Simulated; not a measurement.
# A series of single points on AlN

System: AlN (P6₃mc, 4 atoms in the cell).
Method: DFT PBE, scalar-relativistic, plane waves, PAW, no spin polarisation.

The 5 runs differ only in the geometry, by a strain of the cell at fixed fractional positions. Against run 3, the strain is εxx = η and εyy = η. The structure derives from an entry of the Crystallography Open Database.

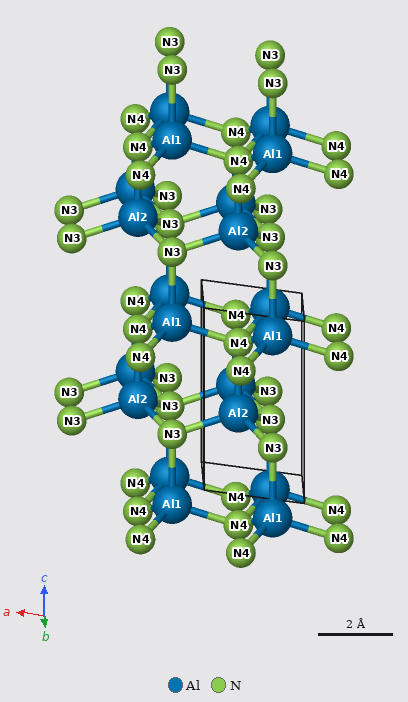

Figure 1. The structure of run 3 (ball-and-stick view of the cell of the calculation, repeated 2 × 2 × 2, seen at an oblique angle; bonded neighbours outside the cell are drawn too; atoms are numbered from 1 in the order of the input).

### Input of run 3
```yaml
crystal:
  lattice:
    - [3.1110021516, 0.0, 0.0]
    - [-1.5555010758, 2.6942068945, 0.0]
    - [0.0, 0.0, 5.10245]
  atoms:
    - { symbol: Al, position: [0.3333333333, 0.6666666667, 0.0] }
    - { symbol: Al, position: [0.6666666667, 0.3333333333, 0.5] }
    - { symbol: "N", position: [0.3333333333, 0.6666666667, 0.385] }
    - { symbol: "N", position: [0.6666666667, 0.3333333333, 0.885] }
basis:
  ecutwfc: 420
kpoints:
  mp_grid: { grid: [9, 9, 6] }
hamiltonian:
  xc: pbe
scf:
  occupations: { method: gaussian, width: 0.05 }
output:
  forces: true
  stress: true
  eigenvalues: true
```

Run 2 differs from it as follows:
```diff
-    - [3.1110021516, 0.0, 0.0]
-    - [-1.5555010758, 2.6942068945, 0.0]
+    - [3.0332270978, 0.0, 0.0]
+    - [-1.5166135489, 2.6268517221, 0.0]
```

### Results, with one run withheld

```csv
run,strain parameter η (%),"free energy per atom, from the lowest run given (meV)",pressure (GPa),gap on the mesh (eV)
1,−5.0000,127.18,26.12,4.83
2,−2.5000,?,?,?
3,0.0000,0.00,−0.36,3.99
4,2.5000,11.72,−9.39,3.52
5,5.0000,61.01,−16.30,3.07
```

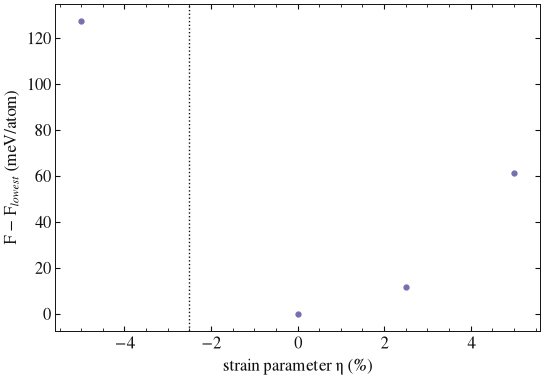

Figure 2. Free energy per atom of the runs given; the dotted line marks run 2.

Estimate the energy of run 2 from the others.

A quadratic polynomial in the coordinate, fitted to the 4 runs given, misses them by at most 2.76 meV per atom. With x = η − 0.6250, it reads F = −0.53834 − 1.8606 x + 3.6949 x² (meV per atom). At run 2 it gives 41.36 meV per atom, and the run itself gives 34.95. The fit has its minimum at η = 0.8768 %. The gap on the mesh goes, without turning, from 4.83 eV in run 1 to 3.07 eV in run 5; run 2 has 4.47 eV. These are gaps of this functional on this mesh, which can miss the band edges; they aren't the measured gap.

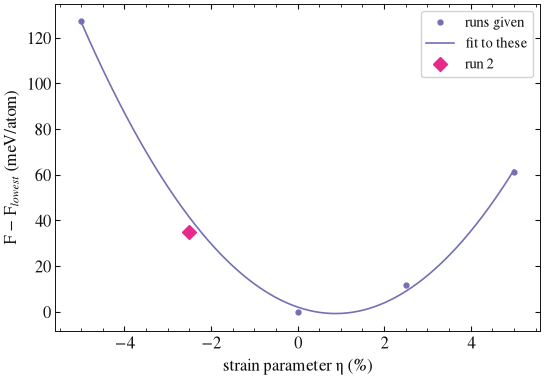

Figure 3. The fit and the withheld run.

### Output, shortened to warnings, some set-up lines, iterations and results (run 2)
```
Basis set: ecut = 420 eV, 785 PW (Γ), exchange–correlation on 48×48×72 points (8 copies of the dense FFT grid, shifted against one another)
Symmetry: 12 space group operations
k-points: 48 of 486 (time reversal used)
Initial density: superposition of atomic densities (neutral atoms: chi_scale 0, normalization atom), corrected by the library's trained network
[...]
SCF iter   1: F=—  HF=-1848.339569 eV  |F-HF|=—  |Δ(HF+E_count)|=         —  Δρ=1.01e-3  dr2=3.00e-4  ethr=1.77e-3  ⟨swp⟩=5.5  Hψ=3780  notcnv=0
SCF iter   2: F=—  HF=-1848.339841 eV  |F-HF|=—  |Δ(HF+E_count)|=   2.72e-4  Δρ=4.51e-4  dr2=4.31e-5  ethr=1.87e-6  ⟨swp⟩=2.4  Hψ=1266  notcnv=0
SCF iter   3: F=—  HF=-1848.339736 eV  |F-HF|=—  |Δ(HF+E_count)|=   1.04e-4  Δρ=7.58e-5  dr2=9.57e-7  ethr=2.69e-7  ⟨swp⟩=2.9  Hψ=1036  notcnv=0
SCF iter   4: F=-1848.339739 eV  HF=-1848.339739 eV  |F-HF|=7.37e-8  |Δ(HF+E_count)|=   2.56e-6  Δρ=1.56e-5  dr2=3.68e-8  ethr=5.98e-9  ⟨swp⟩=2.6  Hψ=1011  notcnv=0
SCF iter   5: F=-1848.339739 eV  HF=-1848.339739 eV  |F-HF|=3.64e-12  |Δ(HF+E_count)|=   8.00e-8  Δρ=1.37e-6  dr2=2.92e-10  ethr=2.30e-10  ⟨swp⟩=2.2  Hψ=929  notcnv=0
SCF iter   6: F=-1848.339739 eV  HF=-1848.339739 eV  |F-HF|=1.61e-11  |Δ(HF+E_count)|=  6.87e-11  Δρ=2.44e-7  dr2=1.08e-11  ethr=1.82e-12  ⟨swp⟩=1.1  Hψ=1696  notcnv=0
SCF 1 converged in 6 iterations: F = -1848.339739 eV  dr2 = 1.08e-11
SCF converged after 6 iterations
Free energy (F): -1848.339739 eV
Harris-Foulkes:  -1848.339739 eV  (|F-HF|=1.61e-11)
Internal energy: -1848.339739 eV  (E = F + TS)
E sigma→0 (E₀):  -1848.339739 eV
Fermi energy:    9.538846 eV
--- Per-component energies (eV) ---
  E_band       = 34.116213
  E_kinetic    = 321.712716
  E_local      = -443.995746  (includes V_loc(G=0)·N_el)
  E_nonlocal   = 111.601140
  E_hartree    = 154.398812
  E_xc         = -204.492247
  E_vxc        = -216.973717  (∫ρ·V_xc dr)
  E_paw        = -1190.812170  (= ΣΔE_a)
  E_vpaw       = -47.025960  (= ΣTr[D̂ρ^β])
  E_aug_tail   = 0.000192  (compensation charges beyond the density's cutoff)
  E_ewald      = -596.752436
  E_smearing   = -0.000000  (= −TS)
  E_closure    = 0.000000  (closes the sum)
  Σ components = -1848.339739   (vs F -1848.339739, Δ=0.00e0)
--- Forces (eV/Å), atoms counted from 1 ---
  atom   1  Al     0.00000000     0.00000000     0.71210196
  atom   2  Al     0.00000000    -0.00000000     0.71210196
  atom   3  N     -0.00000000    -0.00000000    -0.71211783
  atom   4  N     -0.00000000     0.00000000    -0.71211783
  max |Σ_I F_I| component: 3.18e-5 eV/Å
--- Stress (GPa, compression-positive) ---
       18.951157       0.000000      -0.000000
        0.000000      18.951157       0.000000
       -0.000000      -0.000000      -4.101006
  P = ⅓ Tr σ = 11.2671 GPa (112.671 kbar)
```

Cost: 5 timed runs behind this (PBE single point; inputs of 4 atoms) took 2.1 to 2.4 s of wall time each (median 2.3 s), on one thread (processor not recorded). The program was a development build.
